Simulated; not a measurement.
System: NaLuO₂.

Space group R-3m; not relaxed (largest force 0.5 eV/Å); the calculation finds a residual pressure of about 7 GPa at this fixed cell. The cell comes from a database of computed structures, not from a measurement.

Input

```
crystal:
  lattice:
    - [1.6470137622, 0.950903839, 5.45060314]
    - [-1.6470137622, 0.950903839, 5.45060314]
    - [0.0, -1.901807678, 5.45060314]
  atoms:
    - { symbol: Na, position: [0.0, 0.0, 0.0] }
    - { symbol: Lu, position: [0.5, 0.5, 0.5] }
    - { symbol: O, position: [0.23627967, 0.23627967, 0.23627967] }
    - { symbol: O, position: [0.76372033, 0.76372033, 0.76372033] }
basis:
  ecutwfc: 420
  fft_grid_basis: typed
kpoints:
  mp_grid: { grid: [12, 12, 12] }
hamiltonian:
  xc: pbe
scf:
  occupations: { method: gaussian, width: 0.05 }
output:
  forces: true
  stress: true
  eigenvalues: true
  bader: true
  write_density: true
  volumetric_format: npy
  elf: true
```

Command:

```sh
dft run input.yaml --threads 1 --pin off --max-ram 2560MiB --backend cpu --events-out ev --progress --plain --runs-dir out
```

The picture shows the conventional cell (a = 3.29 Å, b = 3.29 Å, c = 16.35 Å, α = 90.00°, β = 90.00°, γ = 120.00°).

Theory: DFT PBE, scalar-relativistic, plane waves, PAW.

Question: How does the converged density differ from a superposition of free atoms?

Answer: Lu–O (2.22 Å): Δρ is +0.03 e/Å³ at the midpoint (close to a masked core, so read it with care).
- Na–O (2.48 Å): Δρ is +0.007 e/Å³ at the midpoint, so little or no bond charge builds up halfway.
- Na–Na (3.29 Å): Δρ is −0.03 e/Å³ at the midpoint.
- Lu–Lu (3.29 Å): Δρ is −0.03 e/Å³ at the midpoint.
- Over the whole cell, outside the masked cores, the largest gain lies at the edge of the masked core of O, and the largest loss lies at the edge of the masked core of Lu.
- In all about 0.27 e an atom is rearranged against the free atoms.
- Bader charges: Na +0.85, Lu +2.04 and O −1.44 e.

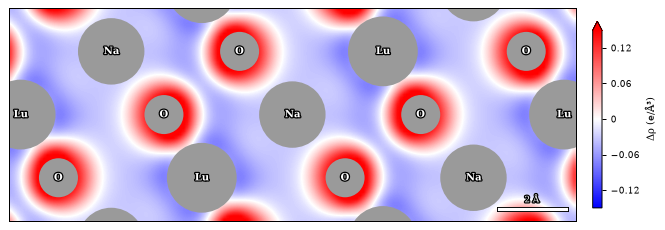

Computed deformation density: a map on the (110) plane of the conventional cell, with grey discs over the atomic cores.

Cores are masked to 1.0 Å (Na), 1.0 Å (Lu) and 0.6 Å (O).

Core electrons are frozen (PAW), so the fields are smoothed inside the atomic spheres.

Cost: the run behind this (4 atoms in its input) took 35 s (wall time) on one thread of Intel Xeon Platinum 8488C (Sapphire Rapids), with a peak memory of 0.56 GiB. The host was shared, so the time is rough. The program was a development build.
